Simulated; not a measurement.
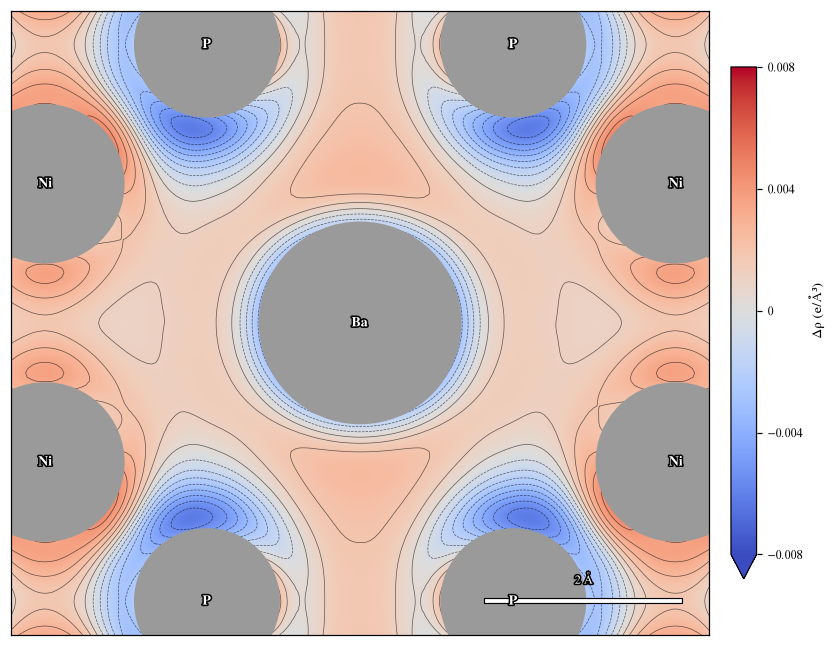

BaNi$_{2}$P$_{4}$: difference of two self-consistent densities at the same geometry, ρ(PBEsol) − ρ(PBE), on the (100) plane of the conventional cell. Grey discs cover the cores, where the PAW densities can't be compared. Cores are masked to 1.0 Å (Ba), 0.8 Å (Ni) and 0.8 Å (P).

Space group I4/mmm; computed without spin polarisation. The cell comes from a database of computed structures, not from a measurement.

Both runs: unnamed code, scalar-relativistic, plane waves and PAW, same cutoff, k-points and PAW files (made with PBE).

Q: How does the change of level move the electrons?

A: Against PBE, and outside the masked cores, the largest gain lies at the edge of the masked core of Ni, and the largest loss, 0.006 e/Å³, lies 0.9 Å from a phosphorus nucleus and 1.5 Å from a nickel one.
Bader charges are Ba +1.32, Ni +0.01 and P −0.34 e with PBE and Ba +1.31, Ni −0.03 and P −0.31 e with PBEsol.
At this volume the pressure is 2 GPa with PBE and −2 GPa with PBEsol.

Of two timed runs behind this (inputs of 7 atoms), the shorter needed 96 s of wall time and the longer 97 s, on 2 threads of Intel Xeon at 2.5 GHz (Skylake/Cascade Lake). The hosts were shared, so the times are rough. The program was a development build.
